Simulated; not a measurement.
System: Al₃Cu, space group P4/mmm (No. 123).

Starting cell:
```yaml
crystal:
  lattice:
    - [-2.77378, 0.00000, 0.00000]
    - [0.00000, -2.77378, 0.00000]
    - [0.00000, 0.00000, 15.18373]
  atoms:
    - { symbol: Al, position: [0.00000, 0.00000, 0.06935] }
    - { symbol: Al, position: [0.00000, 0.00000, 0.56935] }
    - { symbol: Al, position: [0.50000, 0.50000, 0.93067] }
    - { symbol: Al, position: [0.50000, 0.50000, 0.43067] }
    - { symbol: Al, position: [0.50000, 0.50000, 0.20803] }
    - { symbol: Al, position: [0.50000, 0.50000, 0.70803] }
    - { symbol: Cu, position: [0.00000, 0.00000, 0.81935] }
    - { symbol: Cu, position: [0.00000, 0.00000, 0.31935] }
```

How it was computed, with an electronic-structure code: rigid slide of a crystal across a plane by tilting cell vector c, one fault a cell, unrelaxed, by plane-wave density functional theory with PAW datasets, free energies less that of the undisturbed cell; scalar-relativistic. Level: r2SCAN, no spin polarisation.

wave cutoff 500 eV; k mesh 17×17×3; occupations Gaussian; smearing width 0.15 eV; k shift (0, 0, 0) (mesh steps); start relaxed; height of the cut 0 (fraction of cell vector c); slip vector (1, -1) (multiples of cell vectors a and b).

Describe the result: the fault energy and shear traction against slip. The slip takes the values 0.0000, 0.1667, 0.3333, 0.5000.

The highest fault energy among the points, the barrier to rigid slip along this vector, is 2910 mJ/m² at slip 0.5, half-way along the vector; no local minimum, hence no metastable fault, shows among the points. The shear traction goes from 0.00 GPa at slip 0.0000 to −0.11 GPa at 0.5000, not monotonically, with a high of 25.93 GPa at 0.3333.

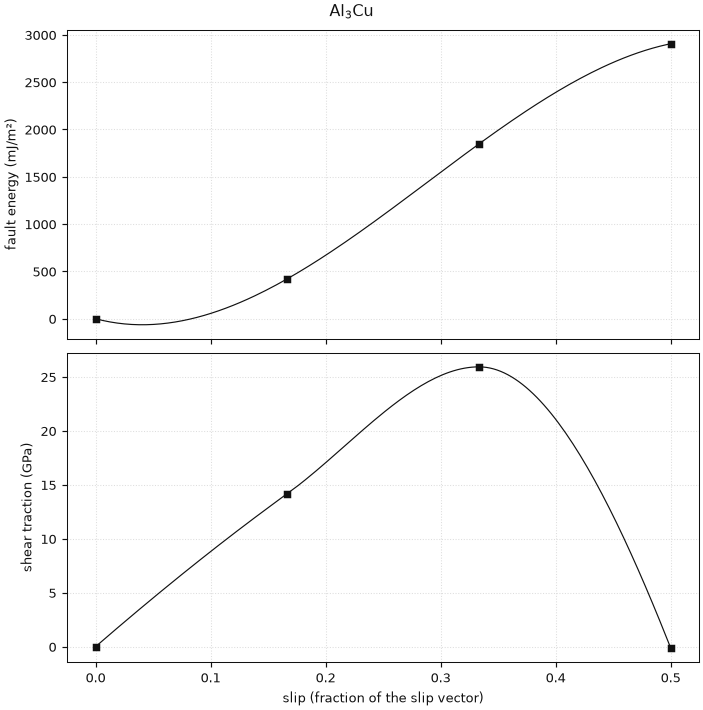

Time and hardware: 4 of the runs behind this (r2SCAN single point; inputs of 8 atoms) took 22 s to 2.5 min of wall time each, on 2 threads of virtual AMD Turin (Zen 5). Launch command: `dft run input.yaml --threads 2 --pin off --max-ram 5120MiB --backend cpu --events-out ev --progress --plain --runs-dir out`. The hosts were shared, and the program was a development build.
